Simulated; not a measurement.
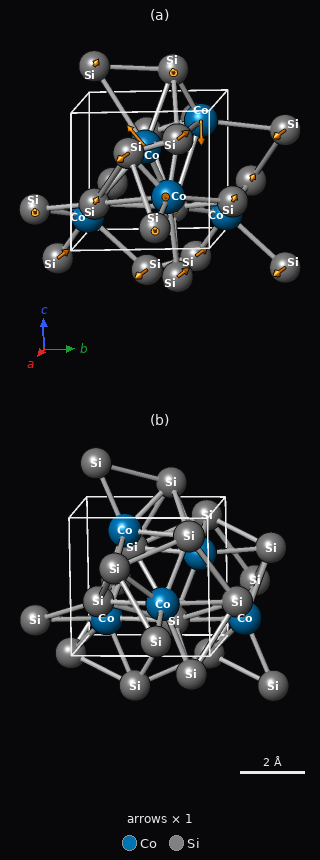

The structure of solid CoSi (set up in P1) before (top) and after (bottom) a relaxation, at one scale. The orange arrows give the displacements (the part carried along by the change of the cell is left out), at their true length.

Style: ball-and-stick. Shown: the cell of the calculation, from a free direction.

Case: all atoms moved at random, sigma 0.4 Å for each component, cell strained at random, sigma 0.01; relaxed back.

Theory: DFT PBE, scalar-relativistic, plane waves, PAW. Settings: plane-wave cutoff 420 eV; k-point mesh 8 × 8 × 8; occupations gaussian; smearing width 0.15 eV; no spin polarisation; cell and atoms relaxed; force threshold 0.01 eV/Å; at most 80 steps.

Describe what moved and what it gained.

Answer. The atom that moves furthest relative to the cell is a Co atom (0.93 Å along [0 −1 1]). By element the largest moves are Co 0.93 Å, Si 0.63 Å. Cell: a 4.384 → 4.431 Å (+1.1 %), b 4.423 → 4.431 Å (+0.2 %), c 4.415 → 4.431 Å (+0.4 %), α 88.0° → 90.0°, γ 90.5° → 90.0°. Volume +1.7 %. Near-neighbour distances that change, for instance: Co–Si 2.396 → 3.626 Å, Co–Co 1.644 → 2.725 Å, Si–Si 1.672 → 2.743 Å, Co–Si 3.433 → 2.432 Å. New near contacts form, among them: Co–Si (3.13 → 2.32 Å). Near contacts open, among them: Co–Co (1.64 → 2.72 Å), Co–Co (1.87 → 2.72 Å), Co–Si (2.40 → 3.63 Å). Among the angles between lasting bonds that change: Si–Co–Si 113.0° → 68.6°, Si–Co–Si 68.1° → 111.1°, Si–Co–Si 111.6° → 139.4°. The space group (tolerance 0.01 Å) goes from P1 (No. 1) to P2_13 (No. 198). The energy falls by 29.605 eV per cell of the calculation in 9 accepted moves (11 points after the start). Largest force component: 27 eV/Å at the start, 0.00028 eV/Å at the end. Pressure: 142.15 GPa at the start and 0.00 GPa at the end. The SCF was repeated twice at an unchanged geometry on a basis and grid sized afresh for the cell, which shifted the energy by 1.4 meV per cell of the calculation at most. The run took 12 min on 2 threads of Intel(R) Xeon(R) Platinum 8375C CPU @ 2.90GHz (Ice Lake), with other jobs on the host, peak memory 1.1 GiB.

Limits of the set-up: an element that often carries a moment was run without spin polarisation.
